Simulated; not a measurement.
## Energy of BiAu$_{2}$ along an even scaling of the cell

System: BiAu$_{2}$ (Fd-3m, 6 atoms in the cell).
Method: DFT PBE, scalar-relativistic, plane waves, PAW, no spin polarisation.

The 7 runs differ only in the geometry, by an even scaling of the cell at fixed fractional positions. The structure derives from an entry of the Crystallography Open Database.

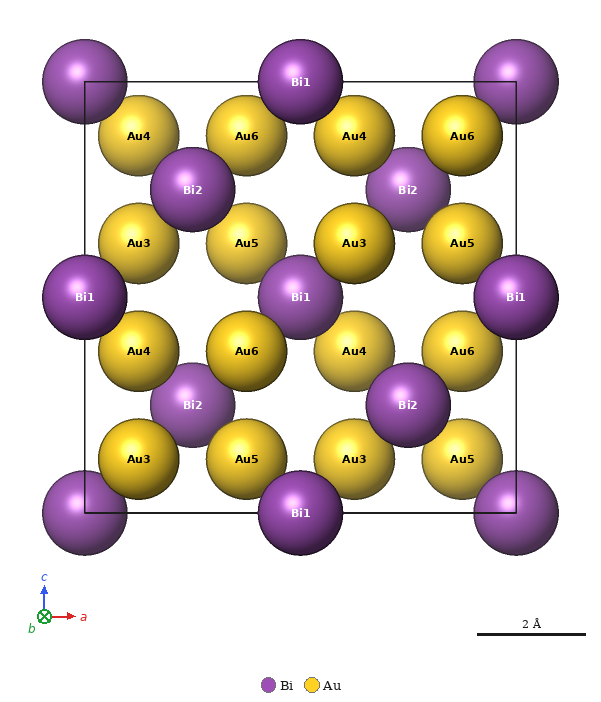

Figure 1. The structure of run 4 (spheres-only view of the cell 4 times as large as that of the calculation, set on its symmetry axes, along the b axis; atoms are numbered from 1 in the order of the input).

## Input of run 4
```yaml
crystal:
  lattice:
    - [0.0, 4.0016535644, 4.0016535644]
    - [4.0016535644, 0.0, 4.0016535644]
    - [4.0016535644, 4.0016535644, 0.0]
  atoms:
    - { symbol: Bi, position: [0.5, 0.5, 0.5] }
    - { symbol: Bi, position: [0.75, 0.75, 0.75] }
    - { symbol: Au, position: [0.125, 0.125, 0.125] }
    - { symbol: Au, position: [0.625, 0.125, 0.125] }
    - { symbol: Au, position: [0.125, 0.125, 0.625] }
    - { symbol: Au, position: [0.125, 0.625, 0.125] }
basis:
  ecutwfc: 420
kpoints:
  mp_grid: { grid: [8, 8, 8] }
hamiltonian:
  xc: pbe
scf:
  occupations: { method: gaussian, width: 0.1 }
output:
  forces: true
  stress: true
  eigenvalues: true
```

Command:
```bash
dft run input.yaml --threads 1 --pin off --max-ram 2560MiB --backend cpu --events-out ev --progress --plain --runs-dir out
```

Lattice vectors (Å) and fractional positions of run 4:
```
   0.000000    4.001654    4.001654
   4.001654    0.000000    4.001654
   4.001654    4.001654    0.000000
Bi  0.500000  0.500000  0.500000
Bi  0.750000  0.750000  0.750000
Au  0.125000  0.125000  0.125000
Au  0.625000  0.125000  0.125000
Au  0.125000  0.125000  0.625000
Au  0.125000  0.625000  0.125000
```

Run 2 differs from it as follows:
```diff
-    - [0.0, 4.0016535644, 4.0016535644]
-    - [4.0016535644, 0.0, 4.0016535644]
-    - [4.0016535644, 4.0016535644, 0.0]
+    - [0.0, 3.9173830548, 3.9173830548]
+    - [3.9173830548, 0.0, 3.9173830548]
+    - [3.9173830548, 3.9173830548, 0.0]
```

## Results, with one run withheld

```csv
run,volume per atom (Å³),"free energy per atom, from the lowest run given (meV)",pressure (GPa)
1,19.378,125.47,18.30
2,20.039,?,?
3,20.699,22.37,7.40
4,21.360,0.52,3.33
5,22.681,0.00,−2.81
6,23.342,16.42,−5.08
7,24.222,51.23,−7.48
```

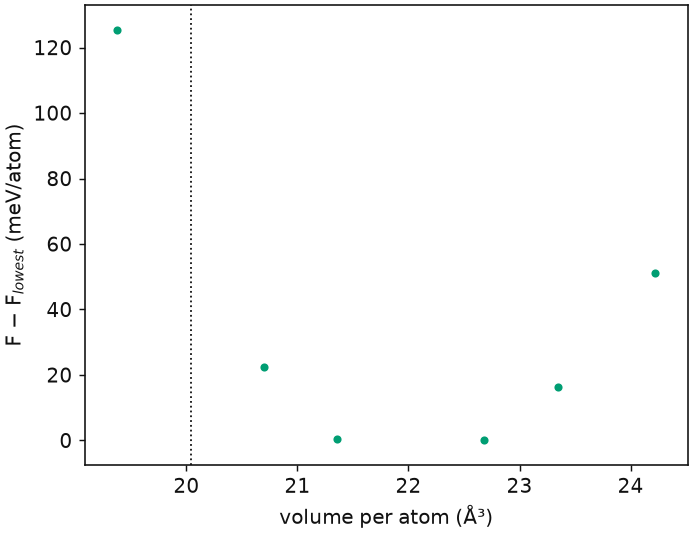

Figure 2. Free energy per atom of the runs given; the dotted line marks run 2.

Estimate the energy of run 2 from the others.

A cubic polynomial in V^(−2/3) (the Birch–Murnaghan form), fitted to the 6 runs given, misses them by at most 0.01 meV per atom. With x = V^(−2/3) − 0.12797 Å⁻², it reads F = −5.6082 + 1276.3 x + 9.7979e+05 x² + 5.4649e+06 x³ (meV per atom). At run 2 it gives 62.65 meV per atom, and the run itself gives 62.72. The slope of the fit gives a pressure −dF/dV of 12.33 GPa there, and the run prints 12.33 GPa. The fit has its minimum at 22.013 Å³ per atom, where V d²F/dV² gives 102 GPa: the bulk modulus at this level, since symmetry fixes the shape and the positions.

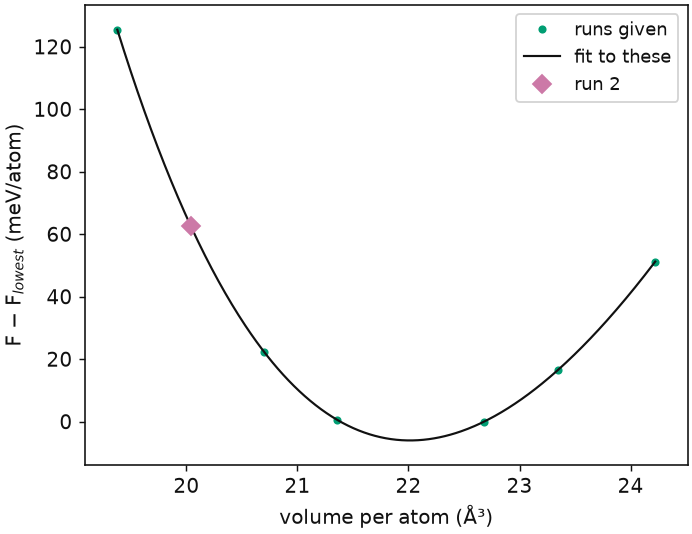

Figure 3. The fit and the withheld run.

## Output, shortened to warnings, some set-up lines, iterations and results (run 2)
```
Basis set: ecut = 420 eV, 2397 PW (Γ), exchange–correlation on 80×80×80 points (8 copies of the dense FFT grid, shifted against one another)
Symmetry: 48 space group operations
k-points: 29 of 512
Initial density: superposition of atomic densities (neutral atoms: chi_scale 0, normalization atom), corrected by the library's trained network
[...]
SCF iter   1: F=—  HF=-77390.331150 eV  |F-HF|=—  |Δ(HF+E_count)|=         —  Δρ=2.16e-3  dr2=5.64e-3  ethr=1.77e-3  ⟨swp⟩=6.1  Hψ=6791  notcnv=0  defer=21
SCF iter   2: F=—  HF=-77390.332734 eV  |F-HF|=—  |Δ(HF+E_count)|=   1.58e-3  Δρ=1.30e-3  dr2=2.98e-3  ethr=5.32e-6  ⟨swp⟩=2.3  Hψ=3159  notcnv=0  defer=37
SCF iter   3: F=—  HF=-77390.332204 eV  |F-HF|=—  |Δ(HF+E_count)|=   5.30e-4  Δρ=2.44e-4  dr2=9.11e-5  ethr=2.81e-6  ⟨swp⟩=2.0  Hψ=2443  notcnv=0  defer=37
SCF iter   4: F=—  HF=-77390.332165 eV  |F-HF|=—  |Δ(HF+E_count)|=   3.89e-5  Δρ=9.56e-5  dr2=8.42e-6  ethr=8.59e-8  ⟨swp⟩=2.1  Hψ=2552  notcnv=0  defer=37
SCF iter   5: F=—  HF=-77390.332166 eV  |F-HF|=—  |Δ(HF+E_count)|=   6.39e-7  Δρ=2.10e-5  dr2=9.45e-7  ethr=7.94e-9  ⟨swp⟩=2.0  Hψ=2489  notcnv=0  defer=37
SCF iter   6: F=-77390.332166 eV  HF=-77390.332166 eV  |F-HF|=1.06e-9  |Δ(HF+E_count)|=   1.14e-7  Δρ=5.53e-6  dr2=2.81e-8  ethr=9.43e-11  ⟨swp⟩=9.2  Hψ=9747  notcnv=0
SCF 1 converged in 6 iterations: F = -77390.332166 eV  dr2 = 2.81e-8
SCF converged after 6 iterations
Free energy (F): -77390.332166 eV
Harris-Foulkes:  -77390.332166 eV  (|F-HF|=1.06e-9)
Internal energy: -77390.321930 eV  (E = F + TS)
E sigma→0 (E₀):  -77390.327048 eV
Entropy (-TS):   -0.010236 eV (-1.706 meV/atom)
Fermi energy:    18.247798 eV
--- Per-component energies (eV) ---
  E_band       = -1003.637450
  E_kinetic    = 3032.230964
  E_local      = -10644.108938  (includes V_loc(G=0)·N_el)
  E_nonlocal   = 1415.357440
  E_hartree    = 4303.728351
  E_xc         = -1221.595542
  E_vxc        = -1398.550876  (∫ρ·V_xc dr)
  E_paw        = -60151.049715  (= ΣΔE_a)
  E_vpaw       = -2016.032267  (= ΣTr[D̂ρ^β])
  E_aug_tail   = 0.004848  (compensation charges beyond the density's cutoff)
  E_ewald      = -14124.889336
  E_smearing   = -0.010236  (= −TS)
  E_closure    = 0.000000  (closes the sum)
  Σ components = -77390.332166   (vs F -77390.332166, Δ=0.00e0)
--- Forces (eV/Å), atoms counted from 1 ---
  atom   1  Bi    -0.00000000     0.00000000     0.00000000
  atom   2  Bi    -0.00000000     0.00000000    -0.00000000
  atom   3  Au     0.00000000    -0.00000000     0.00000000
  atom   4  Au     0.00000000    -0.00000000    -0.00000000
  atom   5  Au     0.00000000    -0.00000000    -0.00000000
  atom   6  Au     0.00000000    -0.00000000    -0.00000000
  max |Σ_I F_I| component: 5.55e-17 eV/Å
--- Stress (GPa, compression-positive) ---
       12.330247       0.000000      -0.000000
       -0.000000      12.330247       0.000000
        0.000000      -0.000000      12.330247
  P = ⅓ Tr σ = 12.3302 GPa (123.302 kbar)
```

Notes: Spin–orbit coupling is left out, which matters for Au and Bi.

Run times: 7 timed runs behind this (PBE single point; inputs of 6 atoms) needed 11 to 17 s of wall time each (median 13 s), on one thread of Arm Neoverse V2. The hosts were shared with other jobs. The program was a development build.
